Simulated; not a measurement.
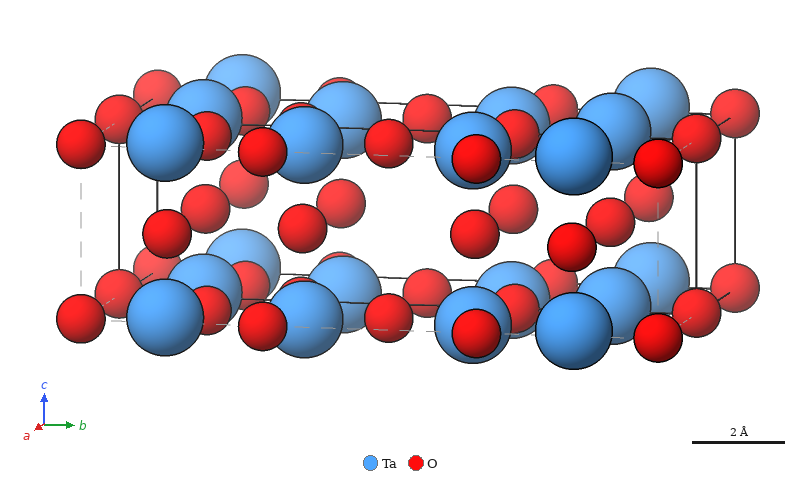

The image is a spheres-only drawing of a crystal, viewed slightly off an axis. The drawing covers 2×1×1 cells, and the solid lines enclose one conventional unit cell.

Ta2O5, space group Pmmn (No. 59), a = 3.84 Å, b = 13.00 Å, c = 3.88 Å, α = 90.00°, β = 90.00°, γ = 90.00°.

The numbers come from an electronic-structure code, DFT, r2SCAN, plane waves, PAW, using a plane-wave cutoff of 500 eV, a 6×2×6 k-point grid, no spin polarisation.

> How large a gap does the method give, if there is one?

A semiconductor at this level, with a gap of 2.87 eV, indirect; the smallest direct gap is 3.51 eV.

> What is the mean of the ε∞ tensor's diagonal?

ε∞ averages 4.7.

The structure was taken from a structure listed in the Materials Project. Earlier steps of the study, as a rule a relaxation of our own, may have changed the cell and positions, so they can lie some per cent off the listed ones. The program was used for an electronic-structure calculation on it.

Time and hardware: the run behind this (14 atoms in its input) took 2.9 min of wall time on one NVIDIA H100 GPU, with 2 threads of AMD EPYC 7R13 (Zen 3). The host was shared, and the program was a development build.
